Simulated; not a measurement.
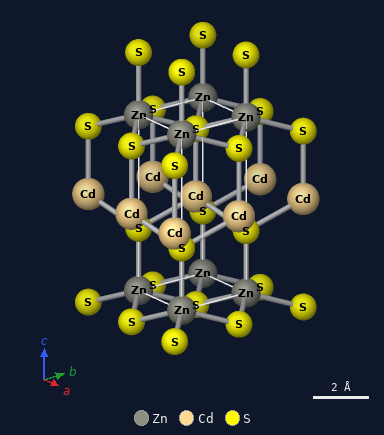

Shown here is a ball-and-stick view of the crystal, taken slightly off an axis. One conventional unit cell is framed, with atoms on its boundary repeated. Bonded atoms from the next cells complete the picture.

ZnCdS₂, space group P3m1 (No. 156), a = 3.965 Å, b = 3.965 Å, c = 6.577 Å, α = 90.00°, β = 90.00°, γ = 120.00°. The initial geometry was a structure listed in the Materials Project. Earlier steps of the study may have refined or changed the cell and positions. It was the input of a calculation with the program.

This one geometry was computed with an electronic-structure code (DFT, plane waves, PAW) at three levels of theory: PBE, HSE06 and r2SCAN. It was relaxed beforehand with r2SCAN.

Which level gives the highest pressure at this volume, and what does that say about its equilibrium volume?

Highest: PBE (1.7 GPa), which points to the largest equilibrium volume. Lowest, with the smallest volume: r2SCAN (0.0 GPa). Levels within 0.5 GPa of each other can't be told apart.

How does the band gap change with the level of theory?

PBE: a gap of 1.39 eV, direct; r2SCAN: a gap of 1.88 eV, direct; HSE06: a gap of 2.49 eV, direct.

Collect the results in a table.

| level | cutoff (eV) | k-mesh of the run's cell | gap (eV) | pressure (GPa) |
| --- | --- | --- | --- | --- |
| PBE | 420 | 12×12×4 | 1.39 | 1.7 |
| HSE06 | 420 | 6×6×4 | 2.49 | 0.7 |
| r2SCAN | 500 | 12×12×4 | 1.88 | 0.0 |

Gaps are taken on the k-mesh or band path of each run.

Wall-clock times with 4 atoms in the input: PBE single point, 4.8 s; r2SCAN single point, 12 s; HSE06 single point, 92 s. They ran on 4 threads of Arm Neoverse V1. Launch command: `dft run input.yaml --threads 4 --pin off --max-ram 4608MiB --backend cpu --events-out ev --progress --plain --runs-dir out`. This isn't a like-for-like benchmark. The hosts were shared with other jobs. The program was a development build.
